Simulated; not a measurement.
A periodic structure is given below.

```
Ag Cr Se
1.0
     3.68200    0.00000    0.00000
    -1.84100    3.18870    0.00000
     0.00000    0.00000   21.23001
Ag Cr Se
3 3 6
Direct
  0.66667 0.33333 0.18533
  0.33333 0.66667 0.51867
  0.00000 0.00000 0.85200
  0.00000 0.00000 0.00000
  0.66667 0.33333 0.33333
  0.33333 0.66667 0.66667
  0.66667 0.33333 0.06933
  0.00000 0.00000 0.27500
  0.33333 0.66667 0.40267
  0.66667 0.33333 0.60833
  0.00000 0.00000 0.73600
  0.33333 0.66667 0.94167
```

Q: Say what kind of structure these coordinates give.

A: The structure is one of CrAgSe2. Space group R3m (No. 160), lattice rhombohedral (trigonal R). Content of the cell: 3 Cr, 3 Ag, 6 Se (Z = 3). The coordination shell of Ag holds four Se at 2.46 to 2.85 Å. Cr is surrounded by six Se in a distorted octahedral arrangement at 2.46 to 2.59 Å. Se takes two kinds of site: 3a with three Cr and one Ag (2.59 Å to Cr, 2.46 Å to Ag); 3a with three Ag and three Cr in a distorted trigonal prismatic arrangement (2.85 Å to Ag, 2.46 Å to Cr). The bonds build a three-dimensional framework.

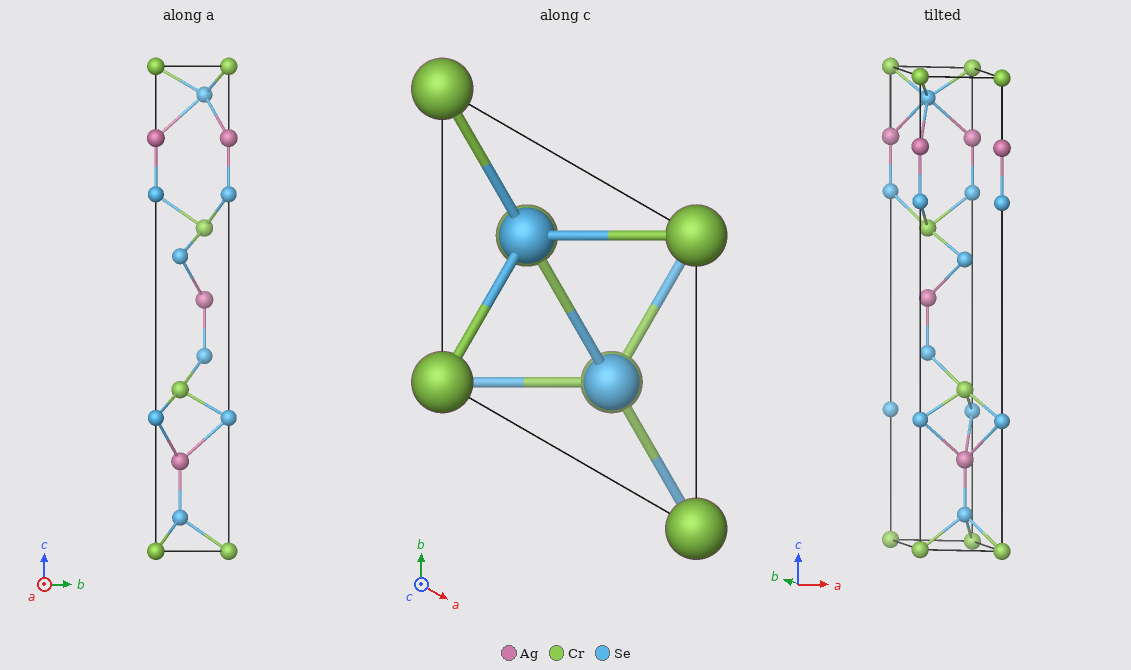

Ball-and-stick drawing of the structure, looking along the a axis, along the c axis and slightly off an axis. Thin lines show the conventional unit cell, with boundary atoms drawn in all their periodic places. Colours: chromium green, silver pink, selenium blue.

Origin of the cell: a structure as deposited in the Crystallography Open Database. Earlier steps of the study may have refined or changed the cell and positions. It went into a calculation with the program.

At this level of theory the cell isn't at rest (force components up to 1.9 eV/Å), so its distances can differ from those at equilibrium, the more so the softer the solid.

The run behind this (8 atoms in its input) took 1.9 min of wall time on 2 threads (processor not recorded). The program was a development build.
